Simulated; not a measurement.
Structure data:

```yaml
crystal:
  lattice:
    - [5.06580, 0.00000, 0.00000]
    - [0.00000, 5.06580, 0.00000]
    - [0.00000, 0.00000, 5.06580]
  atoms:
    - { symbol: Ba, position: [0.00000, 0.00000, 0.00000] }
    - { symbol: Ba, position: [0.50000, 0.50000, 0.50000] }
```

Q: Summarise the structure in words.

A: The element is barium. It belongs to space group Im-3m (No. 229) and has a body-centred cubic lattice. Among the common structure types it is body-centred cubic (W type). The cell holds two atoms. Ba bonds to eight Ba in a cubic arrangement at 4.39 Å. The bonds build a three-dimensional framework.

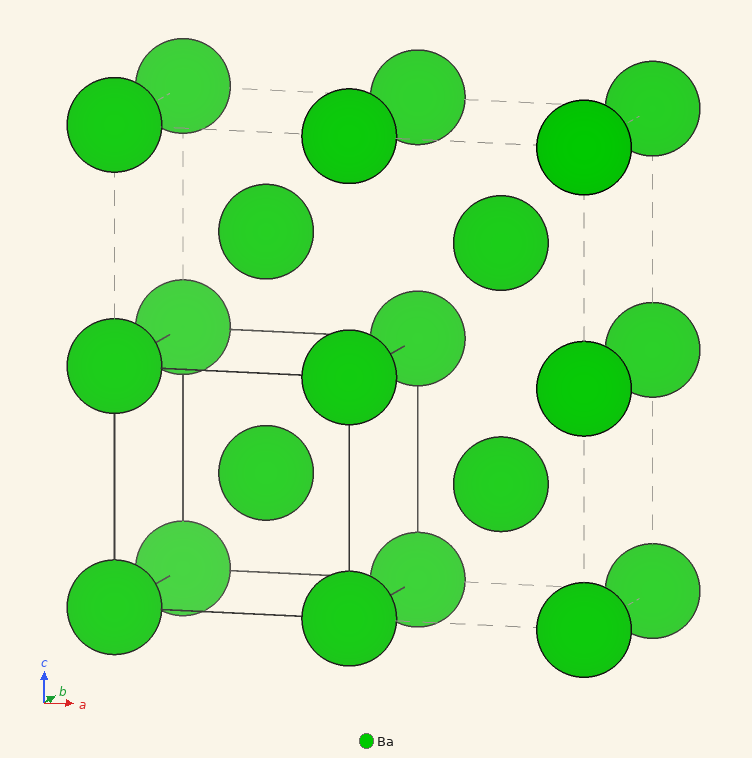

Structure drawing (spheres-only), viewed slightly off an axis. A 2×1×2 array of cells is drawn; the conventional unit cell has the solid edges. Colours: barium green.

It goes back to a measured structure from the Crystallography Open Database. The cell was then strained or its atoms displaced on purpose. It went into a calculation with the program.

The run behind this took 3.2 s of wall time on one thread of Intel Xeon Platinum 8488C (Sapphire Rapids), with a peak memory of 0.39 GiB. Launch command: `dft run input.yaml --threads 1 --pin off --max-ram 3072MiB --backend cpu --events-out ev --progress --plain --runs-dir out`. The host was shared, and the program was a development build.
